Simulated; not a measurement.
Band-structure calculation of Zr5Ge3 (part 1 of 2)

The run: band-structure calculation of Zr5Ge3 (P6₃/mcm, 16 atoms in the cell). Method and program: DFT LDA, scalar-relativistic, plane waves, PAW, no spin polarisation.

The structure derives from a Materials Project entry. Figures and captions count atoms from 1; the log counts them from 0 in places.

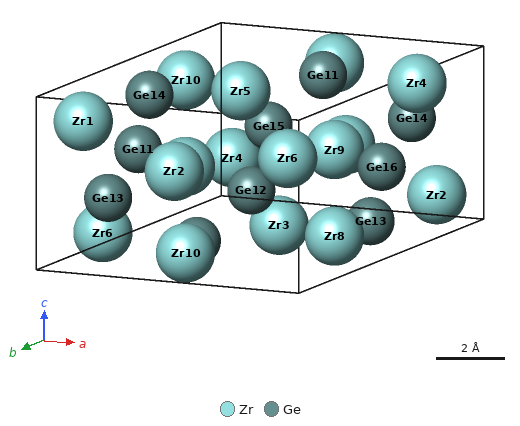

**Figure 1.** The structure as given in the input (spheres-only view of the cell of the calculation, seen at an oblique angle; atoms are numbered from 1 in the order of the input). An atom can appear more than once, as a periodic image.

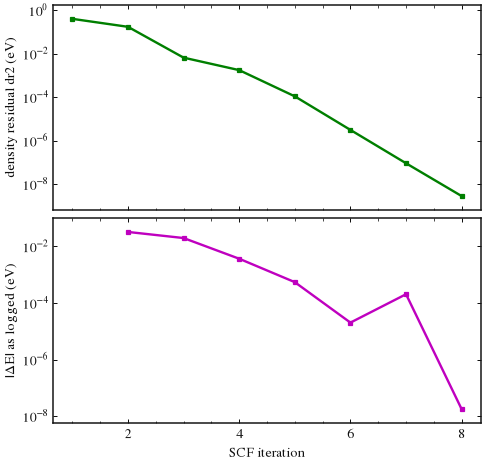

**Figure 2.** Convergence of the self-consistent field: density residual dr2 and size of the energy change against the SCF iteration. The residual falls at every step.

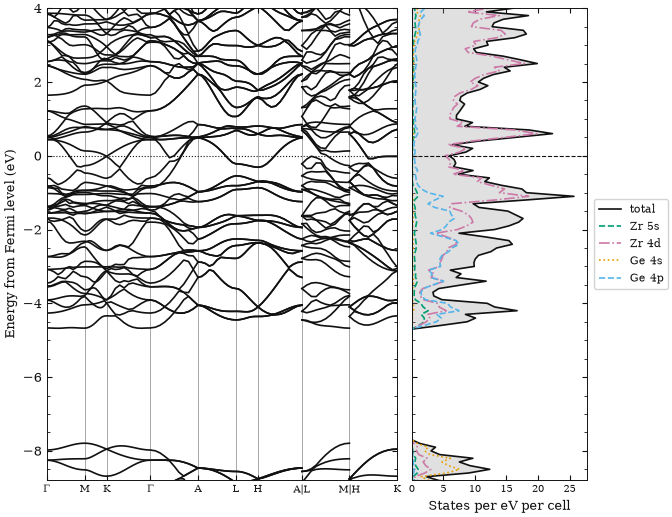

**Figure 3.** Band structure along Γ–M–K–Γ–A–L–H–A|L–M|H–K and density of states (projected on Löwdin-orthogonalised atomic shells), with energies from the Fermi level. Bands cross the Fermi level: a metal at this level of theory.

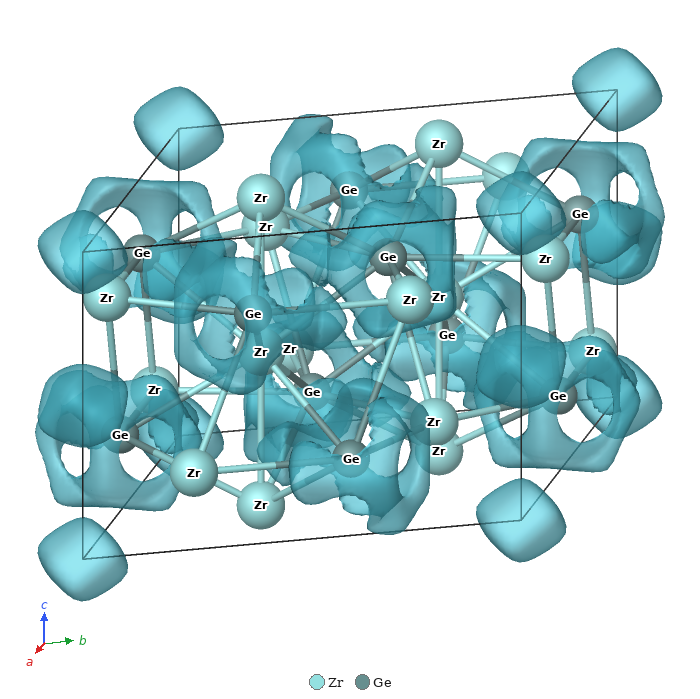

**Figure 4.** Isosurface of the electron localisation function at 0.55 (cyan), seen slightly off an axis. Only the valence region is drawn (cores and ρ < 0.01 e/Å³ removed). Sticks mark near contacts. The outline is the cell set on symmetry axes. Values along the shortest contacts: Zr–Ge (2.72 Å): the ELF is about 0.25 at the midpoint (no localised pair between them). Zr–Zr (2.76 Å): the ELF is about 0.25 at the midpoint (no shared electron pair). The fields are those of the smooth PAW valence density.

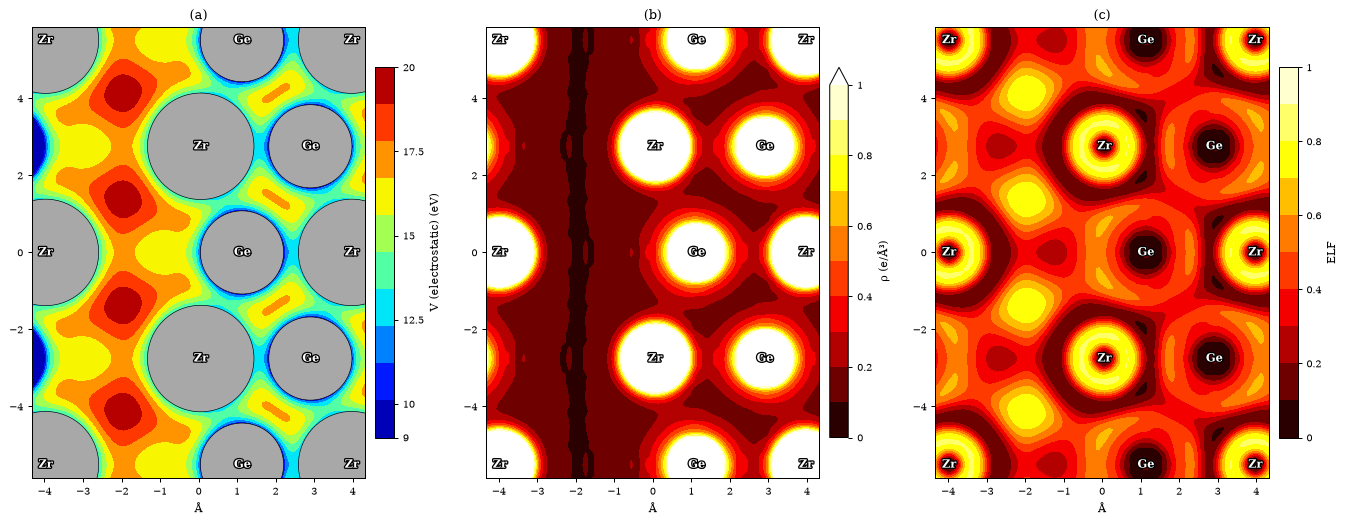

**Figure 5.** (a) electrostatic potential (local pseudopotential plus Hartree) felt by an electron; (b) valence pseudo-density; (c) electron localisation function on the (010) plane of the conventional cell. Grey discs, where drawn, cover atomic cores. Zr–Ge (2.85 Å): the density is about 0.24 e/Å³ at the midpoint; the ELF is about 0.30 at the midpoint (no localised pair between them). Zr–Ge (2.96 Å): the density is about 0.22 e/Å³ at the midpoint; the ELF is about 0.30 at the midpoint (no shared electron pair). Away from the nuclei the density in this plane falls to 0.08 e/Å³ at its lowest.  The strong features right at Zr lie inside the PAW spheres (semicore, d or f shells) and say nothing about bonding. Outside the cores the potential energy rises away from the atoms and is highest about 2.4 Å from the nearest atoms; outside the discs it spans about 10 eV, and its zero is arbitrary.

These pictures come from the run below.

Input file:
```yaml
crystal:
  lattice:
    - [7.9507974827, 0.0, 0.0]
    - [-3.9753987413, 6.8855926003, 0.0]
    - [0.0, 0.0, 5.5111155477]
  atoms:
    - { symbol: Zr, position: [0.0, 0.7464265274, 0.75] }
    - { symbol: Zr, position: [0.0, 0.2535734726, 0.25] }
    - { symbol: Zr, position: [0.7464265274, 0.7464265274, 0.25] }
    - { symbol: Zr, position: [0.7464265274, 0.0, 0.75] }
    - { symbol: Zr, position: [0.2535734726, 0.2535734726, 0.75] }
    - { symbol: Zr, position: [0.2535734726, 0.0, 0.25] }
    - { symbol: Zr, position: [0.3333333333, 0.6666666667, 0.5] }
    - { symbol: Zr, position: [0.6666666667, 0.3333333333, 0.0] }
    - { symbol: Zr, position: [0.6666666667, 0.3333333333, 0.5] }
    - { symbol: Zr, position: [0.3333333333, 0.6666666667, 0.0] }
    - { symbol: Ge, position: [0.3883481822, 0.0, 0.75] }
    - { symbol: Ge, position: [0.3883481822, 0.3883481822, 0.25] }
    - { symbol: Ge, position: [0.0, 0.6116518178, 0.25] }
    - { symbol: Ge, position: [0.0, 0.3883481822, 0.75] }
    - { symbol: Ge, position: [0.6116518178, 0.6116518178, 0.75] }
    - { symbol: Ge, position: [0.6116518178, 0.0, 0.25] }
basis:
  ecutwfc: 420
kpoints:
  mp_grid: { grid: [6, 6, 6] }
  band_path:
    path:
      - [[0.0, 0.0, 0.0], [0.5, 0.0, 0.0], [0.33333333, 0.33333333, 0.0], [0.0, 0.0, 0.0], [0.0, 0.0, 0.5], [0.5, 0.0, 0.5], [0.33333333, 0.33333333, 0.5], [0.0, 0.0, 0.5]]
      - [[0.5, 0.0, 0.5], [0.5, 0.0, 0.0]]
      - [[0.33333333, 0.33333333, 0.5], [0.33333333, 0.33333333, 0.0]]
    npoints: 10
hamiltonian:
  xc: lda
scf:
  occupations: { method: gaussian, width: 0.1 }
  n_extra_bands: 40
output:
  forces: true
  stress: true
  eigenvalues: true
  populations: true
  dos: { projected: true, de: 0.02, nscf_kmesh: { grid: [9, 9, 9] } }
  bader: false
  write_density: true
  write_potential: true
  elf: true
  volumetric_format: npy
```

Command:
```bash
dft run input.yaml --threads 4 --pin off --max-ram 10240MiB --backend cpu --events-out ev --progress --plain --runs-dir out
```

The program's output:
```
scf.n_extra_bands = 40 over 102 filled bands (N_el = 204.0): the run solves 142 bands
Engine: dft, x86_64-unknown-linux-gnu
Pseudopotentials: kind: paw
Pseudopotential: Zr, paw, valence charge 12, recommended cutoff 420 eV (normal), Zr.paw
Pseudopotential: Ge, paw, valence charge 14, recommended cutoff 420 eV (normal), Ge.paw
Functional definition: SPW92
  exchange = slater_x
  correlation = pw_c
Crystal: 16 atoms, lattice volume = 301.711 Å³
Basis set: ecut = 420 eV, 5893 PW (Γ)
Bands: 142, of which v1, the nominal top of the filled ones, is band 102 counted from 1 (101 counted from 0)
Symmetry: 24 space group operations
Space group: P63/mcm (ITA 193), of the structure as read, at distance tolerance 6.7e-5 Å
k-points: 28 of 216
Non-local potential: Zr, projectors of the file, l = 0: 3, l = 1: 2, l = 2: 2, l = 3: 2
Non-local potential: Ge, projectors of the file, l = 0: 2, l = 1: 2, l = 2: 3, l = 3: 1
PAW form: soft (Blöchl's): semilocal exchange-correlation on the pseudo side does not see the compensation charge
PAW frozen core: Zr, regenerated for the run's functional, and the local potential with it (the file was generated under x = pbe(κ = 0.804, μ = 0.2195149727645171), c = pbe(β = 0.06672455060314922))
PAW frozen core: Ge, regenerated for the run's functional, and the local potential with it (the file was generated under x = pbe(κ = 0.804, μ = 0.2195149727645171), c = pbe(β = 0.06672455060314922))
PAW one-centre angular grid: Zr, 590 points (default); XC on 64 Gauss nodes
PAW one-centre angular grid: Ge, 590 points (default); XC on 64 Gauss nodes
Initial density: superposition of atomic densities (neutral atoms: chi_scale 0, normalization atom), corrected by the library's trained network
Initial wavefunctions: pseudopotential atomic-orbital guess
Functional: x = slater, c = lda
SCF iter   1: F=—  HF=-66083.230253 eV  |F-HF|=—  |Δ(HF+E_count)|=         —  Δρ=7.13e-3  dr2=4.00e-1  ethr=1.77e-3  ⟨swp⟩=5.0  Hψ=14320  notcnv=0  defer=188
preconditioner: auto → Kerker (q_TF=auto, 2.556 Å⁻¹)  [metal: Δε(μ)=0.010 eV  Ē_g=20.955 eV  σ=0.100 eV  W_gap=0.06  n_scr=82 (ndim 8)  ℏωp=29.0 eV  f_vac=0.000  D(μ)=7.17/eV (n_scr^D=44)]
SCF iter   2: F=—  HF=-66083.197751 eV  |F-HF|=—  |Δ(HF+E_count)|=   3.25e-2  Δρ=4.03e-3  dr2=1.72e-1  ethr=1.96e-4  ⟨swp⟩=1.0  Hψ=4592  notcnv=0  defer=339
SCF iter   3: F=—  HF=-66083.177997 eV  |F-HF|=—  |Δ(HF+E_count)|=   1.98e-2  Δρ=9.40e-4  dr2=6.57e-3  ethr=8.42e-5  ⟨swp⟩=2.0  Hψ=3899  notcnv=0  defer=339
SCF iter   4: F=—  HF=-66083.174324 eV  |F-HF|=—  |Δ(HF+E_count)|=   3.67e-3  Δρ=5.51e-4  dr2=1.75e-3  ethr=3.22e-6  ⟨swp⟩=2.0  Hψ=4800  notcnv=0  defer=339
SCF iter   5: F=—  HF=-66083.173780 eV  |F-HF|=—  |Δ(HF+E_count)|=   5.45e-4  Δρ=1.22e-4  dr2=1.09e-4  ethr=8.59e-7  ⟨swp⟩=2.0  Hψ=3795  notcnv=0  defer=339
SCF iter   6: F=—  HF=-66083.173759 eV  |F-HF|=—  |Δ(HF+E_count)|=   2.02e-5  Δρ=2.98e-5  dr2=3.11e-6  ethr=5.33e-8  ⟨swp⟩=2.0  Hψ=3798  notcnv=0  defer=339
SCF iter   7: F=—  HF=-66083.173963 eV  |F-HF|=—  |Δ(HF+E_count)|=   2.04e-4  Δρ=6.17e-6  dr2=9.09e-8  ethr=4.90e-11  ⟨swp⟩=11.8  Hψ=30431  notcnv=0
SCF iter   8: F=-66083.173963 eV  HF=-66083.173963 eV  |F-HF|=5.24e-10  |Δ(HF+E_count)|=   1.75e-8  Δρ=9.61e-7  dr2=2.81e-9  ethr=4.46e-11  ⟨swp⟩=5.0  Hψ=20335  notcnv=0
SCF 1 converged in 8 iterations: F = -66083.173963 eV  dr2 = 2.81e-9
  greatest PAW one-centre occupation: 0.998 electrons in one spin orbital (limit 2), on the Ge atom at site 13 (counted from 0), in its partial waves of l = 2
NSCF: frozen V_eff on 93 k-points
NSCF: frozen V_eff on 60 k-points
SCF converged after 8 iterations
Free energy (F): -66083.173963 eV
Harris-Foulkes:  -66083.173963 eV  (|F-HF|=5.24e-10)
Internal energy: -66083.137936 eV  (E = F + TS)
E sigma→0 (E₀):  -66083.155950 eV
Entropy (-TS):   -0.036027 eV (-2.252 meV/atom)
Fermi energy:    14.767851 eV
--- Per-component energies (eV) ---
  E_band       = -1206.596131
  E_kinetic    = 4042.242785
  E_local      = -19200.480074  (includes V_loc(G=0)·N_el)
  E_nonlocal   = 3374.104770
  E_hartree    = 7823.203655
  E_xc         = -2076.146852
  E_vxc        = -2323.298895  (∫ρ·V_xc dr)
  E_paw        = -40144.204272  (= ΣΔE_a)
  E_vpaw       = -2745.570965  (= ΣTr[D̂ρ^β])
  E_aug_tail   = 0.001960  (compensation charges beyond the density's cutoff)
  E_ewald      = -19917.013876
  E_core_change = 15.153966  (= ΣΔE_core)
  E_smearing   = -0.036027  (= −TS)
  E_closure    = 0.000000  (closes the sum)
  Σ components = -66083.173963   (vs F -66083.173963, Δ=0.00e0)
--- Forces (eV/Å), atoms counted from 1 ---
  atom   1  Zr    -0.00021310     0.00036910     0.00000000
  atom   2  Zr     0.00021310    -0.00036910    -0.00000000
  atom   3  Zr     0.00021310     0.00036910    -0.00000000
  atom   4  Zr     0.00042620    -0.00000000     0.00000000
  atom   5  Zr    -0.00021310    -0.00036910     0.00000000
  atom   6  Zr    -0.00042620     0.00000000    -0.00000000
  atom   7  Zr     0.00000000    -0.00000000    -0.00000000
  atom   8  Zr    -0.00000000     0.00000000    -0.00000000
  atom   9  Zr     0.00000000     0.00000000     0.00000000
  atom  10  Zr     0.00000000    -0.00000000     0.00000000
  atom  11  Ge    -0.00028345     0.00000000     0.00000000
  atom  12  Ge    -0.00014173    -0.00024548    -0.00000000
  atom  13  Ge    -0.00014173     0.00024548    -0.00000000
  atom  14  Ge     0.00014173    -0.00024548     0.00000000
  atom  15  Ge     0.00014173     0.00024548     0.00000000
  atom  16  Ge     0.00028345    -0.00000000    -0.00000000
  max |Σ_I F_I| component: 1.39e-17 eV/Å
--- Stress (GPa, compression-positive) ---
       -0.007566       0.000000       0.000000
        0.000000      -0.007566       0.000000
        0.000000       0.000000       0.011993
  P = ⅓ Tr σ = -0.0010 GPa (-0.010 kbar)
--- Band table (eV; the first three rows and the last of 28) ---
```

Run time: the LDA single point behind this (16 atoms in its input) needed 2.3 min of wall time on 4 threads of Intel Xeon at 2.5 GHz (Skylake/Cascade Lake), with a peak memory of 2.7 GiB. The host was shared, so the time is rough. The program was a development build.
